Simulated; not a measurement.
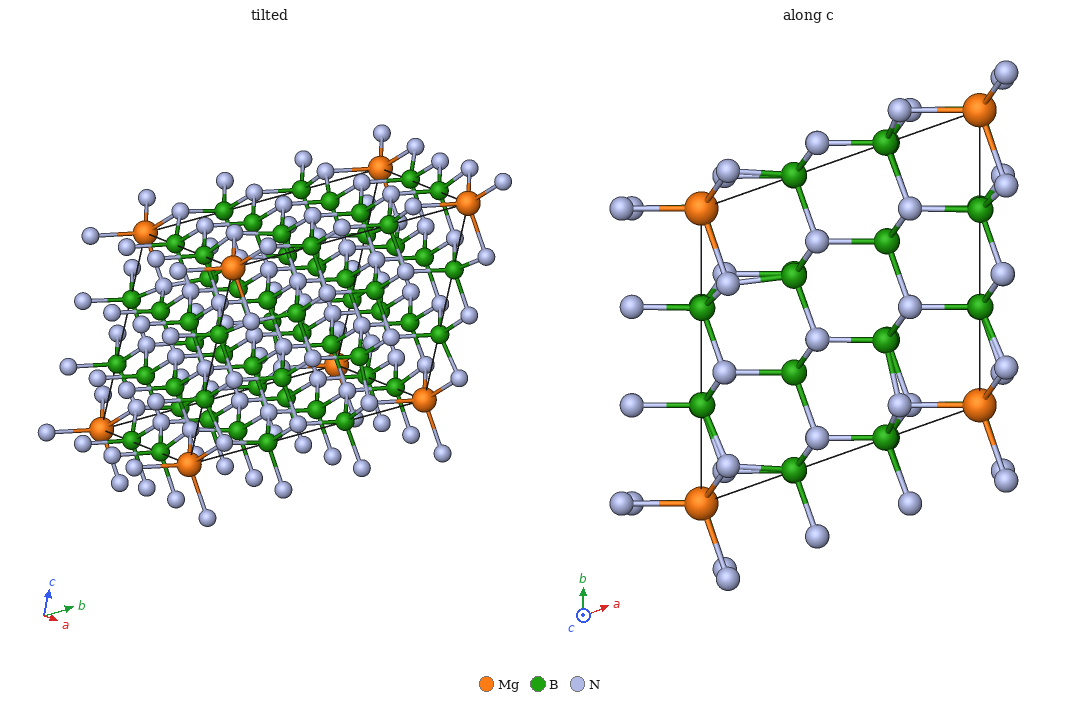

Ball-and-stick drawing of the structure, looking slightly off an axis and along the c axis. The frame is the simulation cell; atoms at its boundary are shown with their periodic copies. A few atoms beyond the faces are included.

The composition is MgB26N27.

Q: What does the coordination shell of B look like?

A: Four N in a distorted tetrahedral arrangement.

Q: To which atoms is each Mg bonded?

A: Four N in a tetrahedral arrangement.

Q: How far does the bonding extend?

A: The bonds build a three-dimensional framework.

The cell started as a structure as deposited in the Crystallography Open Database, repeated into a supercell with a point defect put in. The atoms were relaxed in a fixed cell with DFT, PBE, plane-wave PAW, scalar-relativistic.

At this level of theory the cell isn't at rest (compressed, at 13 GPa), so its distances can differ from those at equilibrium, the more so the softer the solid.

Timing: the run behind this (54 atoms in its input) took 2.1 min of wall time on one thread of Arm Neoverse V1. Launch command: `dft run input.yaml --threads 1 --pin off --max-ram 3072MiB --backend cpu --events-out ev --progress --plain --runs-dir out`. The host was shared, and the program was a development build.
